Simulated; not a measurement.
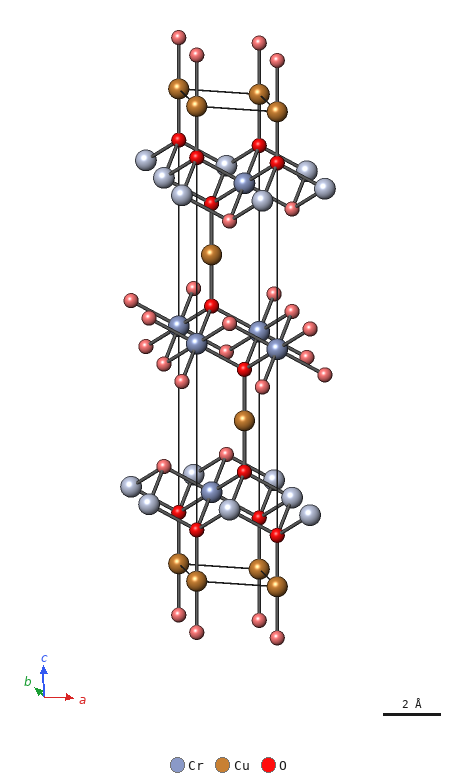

**Figure 1.** The input geometry (ball-and-stick view of the cell 3 times as large as that of the calculation, set on its symmetry axes, seen slightly off an axis; neighbours outside the cell are drawn fainter). An atom can appear more than once, as a periodic image. Near neighbours in the periodic cell (some may lie outside the picture): Cr has 6 O at 1.99 Å; Cu has 2 O at 1.85 Å; O has 3 Cr at 1.99 Å and 1 Cu at 1.85 Å.

## Single-point calculation, with input and output: CrCuO$_{2}$

- system: CrCuO$_{2}$ (4 atoms in the cell)
- method: DFT PBE, spin-orbit coupling, plane waves, PAW

The structure derives from an entry of the Crystallography Open Database. The run did not end well. It belongs to a series of runs on one base structure; here: spin-orbit coupling, moments along [1, 1, 0].

**The input**
```yaml
crystal:
  lattice:
    - [1.4867005117, 0.8583469407, 5.7000019085]
    - [-1.4867005117, 0.8583469407, 5.7000019085]
    - [0.0, -1.7166938813, 5.7000019085]
  atoms:
    - { symbol: Cr, position: [0.5, 0.5, 0.5], spin: 2.64, spin_axis: [1.0, 1.0, 0.0] }
    - { symbol: Cu, position: [0.0, 0.0, 0.0], spin: 0.05, spin_axis: [1.0, 1.0, 0.0] }
    - { symbol: O, position: [0.10792, 0.10792, 0.10792] }
    - { symbol: O, position: [0.89208, 0.89208, 0.89208] }
basis:
  ecutwfc: 420
  ecutrho_ratio: 4
kpoints:
  mp_grid: { grid: [14, 14, 14] }
hamiltonian:
  xc: pbe
scf:
  occupations: { method: gaussian, width: 0.05 }
  lower_state_search: "off"
  convergence: { dr2_threshold: 1.0e-09 }
output:
  forces: true
  stress: true
  eigenvalues: true
  populations: true
magnetization:
  noncollinear: true
  spin_orbit: true
checkpoint:
  read: start.run
  write: ck
  compress: false
  write_wavefunctions: false
  write_every: 100000
```

Launched with:
```bash
dft run input.yaml --threads 4 --pin off --max-ram 9216MiB --backend cpu --events-out ev --progress --plain --runs-dir out
```

**Output**
```
Warning: output.stress: scf.convergence.dr2_threshold = 1e-9 eV is looser than the 4e-10 eV advised for a printed stress (1e-10 eV for each atom of the cell: 4). What an SCF threshold leaves in a stress goes as its square root, and in the free energy as the threshold itself, and one threshold admits the most on a small cell: of the crystals measured, under no hybrid functional and no lock of the moments, on runs that ended without the residual-converged pass, on stresses that held no estimate of that error, the worst erred by over 100 MPa in a component at 1e-7 eV an atom and by under 5 at 1e-10. Set scf.convergence.dr2_threshold to 4e-10 eV or tighter. The threshold is an SCF's pass mark: one that does not reach it within its budget of iterations ends unconverged, or closes short of it on a stop that the run arms, and scf.convergence.dr2_threshold's page says what that costs each kind of run
Warning: checkpoint.read: spin treatment differs: saved collinear, current noncollinear; the saved charge density seeds this run and the saved magnetisation is carried along the axis that this deck's starting moments share; the saved density holds an absolute magnetisation of 3.0e0 μB; saved orbitals and DFT+U occupations are not carried; the saved PAW projector densities are carried along that axis
basis.fft_grid_basis auto: the FFT boxes are laid along the combinations [[1, 0, -1], [0, 1, -1], [0, 0, 1]] of the cell's own vectors, 2.973, 2.973 and 5.953 Å long. The dense box has 20×20×40 points. Along the cell's own vectors, as sized, it would have 40×40×40, 4.00 times as many. basis.fft_grid_basis: typed keeps the cell's own vectors: state it where this run's energies or levels are differenced outside the engine with another run's, or held beside a run that keeps those vectors.
Engine: dft, aarch64-unknown-linux-gnu
Pseudopotentials: kind: paw_fr
Pseudopotential: Cr, paw_fr, valence charge 14, recommended cutoff 420 eV (normal), Cr.paw#standard-fr
Pseudopotential: Cu, paw_fr, valence charge 19, recommended cutoff 420 eV (normal), Cu.paw#standard-fr
Pseudopotential: O, paw_fr, valence charge 6, recommended cutoff 420 eV (normal), O.paw#standard-fr
Functional definition: PBE
  parameter kappa = 0.804
  parameter beta = 0.06672455060314922
  exchange = pbe_x(kappa = kappa, mu = beta*pi^2/3)
  correlation = pbe_c(beta = beta)
Crystal: 4 atoms, lattice volume = 43.643 Å³
Basis set: ecut = 420 eV, 817 PW (Γ), FFT grids on a1−a3, a2−a3, a3, exchange–correlation on 40×40×80 points (8 copies of the dense FFT grid, shifted against one another)
Bands: 54, of which v1, the nominal top of the filled ones, is band 45 counted from 1 (44 counted from 0)
Symmetry: 2 space group operations
Magnetic group: BNS 2.4 (UNI 4), of the structure as read, at distance tolerance 3.5e-5 Å
k-points: 1376 of 2744
Projection manifold: j_resolved (fully-relativistic pseudo-atomic orbitals)
Non-local potential: Cr, projectors of the file, l = 0: 3, l = 1: 4, l = 2: 6, l = 3: 2
Non-local potential: Cu, projectors of the file, l = 0: 3, l = 1: 4, l = 2: 6, l = 3: 2
Non-local potential: O, projectors of the file, l = 0: 2, l = 1: 4, l = 2: 2
PAW form: soft (Blöchl's): semilocal exchange-correlation on the pseudo side does not see the compensation charge
PAW one-centre angular grid: Cr, 590 points (default); XC on 64 Gauss nodes
PAW one-centre angular grid: Cu, 590 points (default); XC on 64 Gauss nodes
PAW one-centre angular grid: O, 110 points (default); XC on 64 Gauss nodes
Initial density: read from a saved state, or passed on in memory by an earlier SCF of this step, an earlier step, the calling program or the single point that the run made first
Starting moments: Σ|m| = 2.69 μB on 2 of 4 sites; this step starts from the density that it was given
Initial wavefunctions: pseudopotential atomic-orbital guess
Functional: x = pbe(κ = 0.804, μ = 0.2195149727645171), c = pbe(β = 0.06672455060314922)
iter 1 solved again at ethr=5.12e-6 eV; its pass at ethr=3.10e-3 eV (dr2=2.31e-3 eV) is discarded
SCF iter   1: F=—  HF=-11138.990328 eV  |F-HF|=—  |Δ(HF+E_count)|=         —  Δρ=3.83e-3  dr2=8.75e-4  dr2_m=2.60e-5  ethr=5.12e-6  |M|=3.00e0 ∫|m|=3.05e0 μB  |m|>n=0.0e0 m-floor=0.0e0 τ_xc=7.7e-16 mc-row=0.0e0  β_m=0.30  ⟨swp⟩=2.0  Hψ=480669  notcnv=0
preconditioner: auto → none  [insulator: Δε(μ)=1.094 eV  Ē_g=8.489 eV  σ=0.050 eV  W_gap=1.00  n_scr=16 (ndim 8)  ℏωp=30.3 eV  f_vac=0.013  D(μ)=0.00/eV (n_scr^D=0)  ε∞_Penn≈13.7]
SCF iter   2: F=—  HF=-11138.989164 eV  |F-HF|=—  |Δ(HF+E_count)|=   1.16e-3  Δρ=3.76e-3  dr2=1.57e-3  dr2_m=1.75e-5  ethr=1.94e-6  |M|=3.00e0 ∫|m|=3.05e0 μB  |m|>n=0.0e0 m-floor=0.0e0 τ_xc=8.5e-4 mc-row=0.0e0  β_m=0.46  ⟨swp⟩=2.0  Hψ=142107  notcnv=0
SCF iter   3: F=—  HF=-11138.989405 eV  |F-HF|=—  |Δ(HF+E_count)|=   2.41e-4  Δρ=3.01e-3  dr2=3.68e-3  dr2_m=8.25e-6  ethr=1.94e-6  |M|=3.00e0 ∫|m|=3.05e0 μB  |m|>n=0.0e0 m-floor=0.0e0 τ_xc=2.1e-3 mc-row=0.0e0  β_m=0.35  ⟨swp⟩=2.2  Hψ=131293  notcnv=0
SCF iter   4: F=—  HF=-11138.988780 eV  |F-HF|=—  |Δ(HF+E_count)|=   6.25e-4  Δρ=5.94e-4  dr2=6.07e-5  dr2_m=3.83e-6  ethr=1.94e-6  |M|=3.00e0 ∫|m|=3.05e0 μB  |m|>n=0.0e0 m-floor=0.0e0 τ_xc=2.7e-3 mc-row=0.0e0  β_m=0.45  ⟨swp⟩=2.0  Hψ=139430  notcnv=0
SCF iter   5: F=—  HF=-11138.988845 eV  |F-HF|=—  |Δ(HF+E_count)|=   6.45e-5  Δρ=5.16e-4  dr2=1.01e-4  dr2_m=1.85e-6  ethr=1.35e-7  |M|=3.00e0 ∫|m|=3.05e0 μB  |m|>n=0.0e0 m-floor=0.0e0 τ_xc=3.2e-3 mc-row=0.0e0  β_m=0.45  ⟨swp⟩=2.0  Hψ=122464  notcnv=0
SCF iter   6: F=—  HF=-11138.988862 eV  |F-HF|=—  |Δ(HF+E_count)|=   1.73e-5  Δρ=2.19e-4  dr2=1.78e-5  dr2_m=3.38e-7  ethr=1.35e-7  |M|=3.00e0 ∫|m|=3.05e0 μB  |m|>n=0.0e0 m-floor=0.0e0 τ_xc=3.8e-3 mc-row=0.0e0  β_m=0.40  ⟨swp⟩=2.0  Hψ=128095  notcnv=0
SCF iter   7: F=—  HF=-11138.988863 eV  |F-HF|=—  |Δ(HF+E_count)|=   6.52e-7  Δρ=2.70e-5  dr2=1.41e-7  dr2_m=9.03e-8  ethr=3.96e-8  |M|=3.00e0 ∫|m|=3.05e0 μB  |m|>n=0.0e0 m-floor=0.0e0 τ_xc=4.0e-3 mc-row=0.0e0  β_m=0.63  ⟨swp⟩=2.0  Hψ=107548  notcnv=0
```

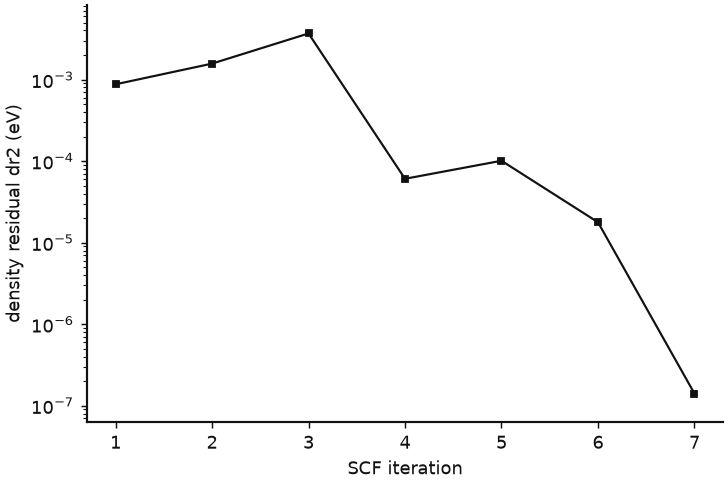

**Figure 2.** Convergence of the self-consistent field: density residual dr2 against the SCF iteration. The run ended after 7 iterations.

**Outcome**

```csv
quantity,value
outcome,stopped at the time limit
space group (tolerance 0.01 Å),R-3m (166)
hardware,"4 threads of Arm Neoverse V2, 24 GiB of memory available, shared host"
wall time,3 min (CPU time 12 min)
peak memory,4.4 GiB
```

**What went wrong**

The run was cut off by its time limit, so the output is incomplete. The program warns: the SCF threshold is looser than advised for the printed stress.
